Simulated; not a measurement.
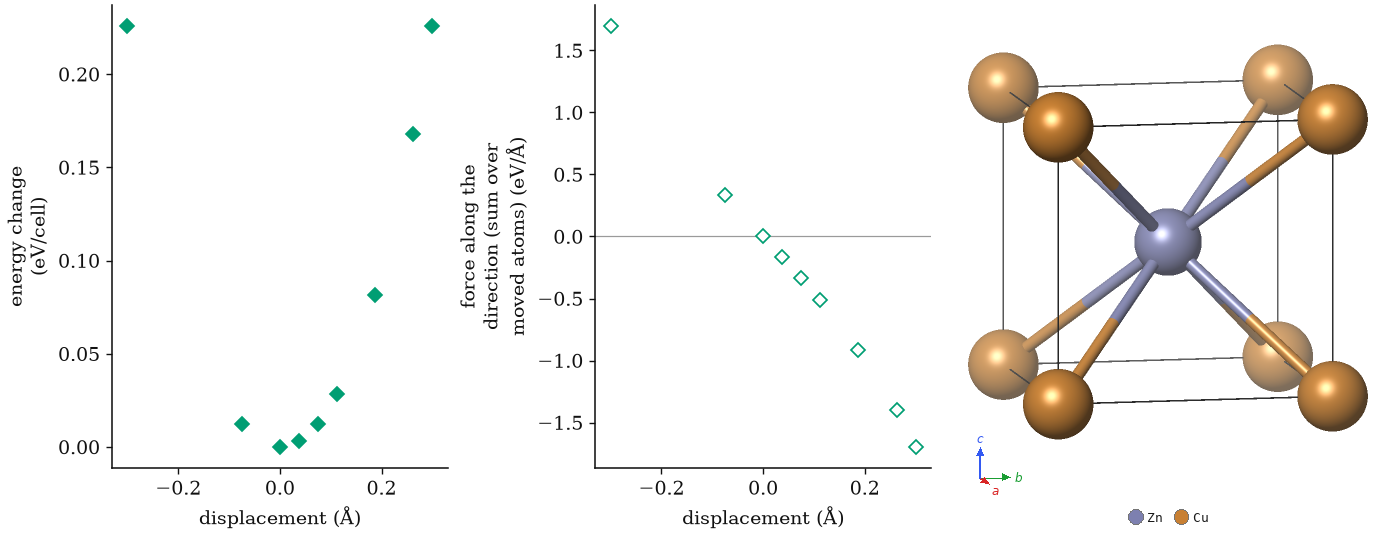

The picture above shows the energy change and force along the direction (sum over moved atoms) against displacement for ZnCu, space group Pm-3m (No. 221). The cell is drawn beside the plot.

The given structure:
```
CELL_PARAMETERS angstrom
2.94500 0.00000 0.00000
0.00000 2.94500 0.00000
0.00000 0.00000 2.94500
ATOMIC_POSITIONS crystal
Zn 0.50000 0.50000 0.50000
Cu 0.00000 0.00000 0.00000
```

Calculation: all atoms of one element of a crystal moved along a line, all else fixed, by plane-wave density functional theory with PAW datasets, free energies less that of the undisturbed cell; scalar-relativistic. Level: PBEsol, no spin polarisation.

- wave cutoff: 420 eV
- k mesh: 16×16×16
- occupations: Gaussian
- smearing width: 0.15 eV
- k shift: (0, 0, 0) (mesh steps)
- start: as given
- moved element: Zn
- direction: (−0.5774, −0.5774, −0.5774) (Cartesian unit vector)

The points at displacement −0.225, −0.075, 0.15 and 0.3 follow from computed ones by symmetry.

The points at displacement −0.2250 Å, −0.1500 Å, 0.1500 Å and 0.2250 Å are left out of the plot. What values does the calculation give there?

| displacement (Å) | energy change (eV/cell) | force along the direction (sum over moved atoms) (eV/Å) |
| --- | --- | --- |
| −0.2250 | 0.1202 | 1.14 |
| −0.1500 | 0.0514 | 0.71 |
| 0.1500 | 0.0514 | −0.71 |
| 0.2250 | 0.1202 | −1.14 |

Caveats: reference crystal is not relaxed.

Cost: 9 of the runs behind this (PBEsol single point; inputs of 2 atoms) took 9.9 to 30 s of wall time each (median 21 s), on one thread of Arm Neoverse N1 or Arm Neoverse V1. Launch command of the longest: `dft run input.yaml --threads 1 --pin off --max-ram 2560MiB --backend cpu --events-out ev --progress --plain --runs-dir out`. The hosts were shared, and the program was a development build.
